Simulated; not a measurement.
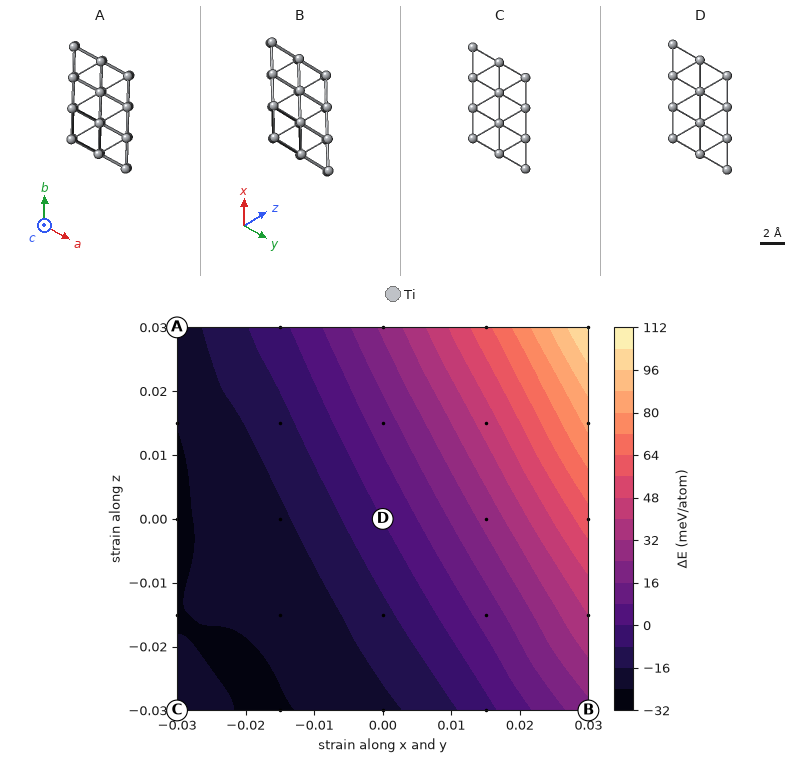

Energy scan for solid Ti (Im-3m), in which the cell is strained equally along x and y and separately along z, with the atoms kept at their fractional coordinates. x, y and z are the Cartesian axes of the input. The map is interpolated between the computed points (dots). The lettered frames are marked on it. The picture is a ball-and-stick view of the cell of the calculation, repeated 2 × 3 × 2 with one cell outlined, seen along the c axis.

Level of theory: DFT PBEsol, scalar-relativistic, plane waves, PAW. Set-up: plane-wave cutoff 420 eV; k-point mesh 20 × 20 × 20; occupations gaussian; smearing width 0.15 eV; no spin polarisation. Energies (free energies at the smearing named) are counted from the cell as listed in its source, which wasn't relaxed.

**Describe the energy landscape.**

In pairs of (strain along x and y; strain along z): the lowest computed point lies at (−0.030, 0.000) (−25.1 meV/atom), the highest at (0.030, 0.030) (104.9 meV/atom). It lies on the edge of the grid, so the true minimum may be outside the range scanned. The pressure runs from −13.4 GPa at (0.030, 0.030) to 3.0 GPa at (−0.030, −0.030). The frames lie at A (−0.030, 0.030): −20.4 meV/atom, B (0.030, −0.030): 21.1 meV/atom, C (−0.030, −0.030): −20.8 meV/atom, D (0.000, 0.000): 0.0 meV/atom.

The computed points:

Rows: strain along x and y; columns: strain along z; values in meV/atom.

|  | −0.030 | −0.015 | 0.000 | 0.015 | 0.030 |
| --- | --- | --- | --- | --- | --- |
| −0.030 | −20.8 | −24.2 | −25.1 | −23.8 | −20.4 |
| −0.015 | −24.6 | −22.1 | −17.5 | −10.8 | −2.2 |
| 0.000 | −18.3 | −10.1 | 0.0 | 11.9 | 25.4 |
| 0.015 | −2.7 | 10.9 | 26.3 | 43.1 | 61.4 |
| 0.030 | 21.1 | 40.0 | 60.4 | 82.0 | 104.9 |

Timing: 25 of the runs behind this (PBEsol single point) took 0.88 to 5.2 s of wall time each (median 2 s), on one thread of AMD EPYC 9R45 (Zen 5) or Intel Xeon Platinum 8259CL (Skylake/Cascade Lake). Launch command: `dft run input.yaml --threads 1 --pin off --max-ram 2560MiB --backend cpu --events-out ev --progress --plain --runs-dir out`. The hosts were shared with other jobs. The program was a development build.
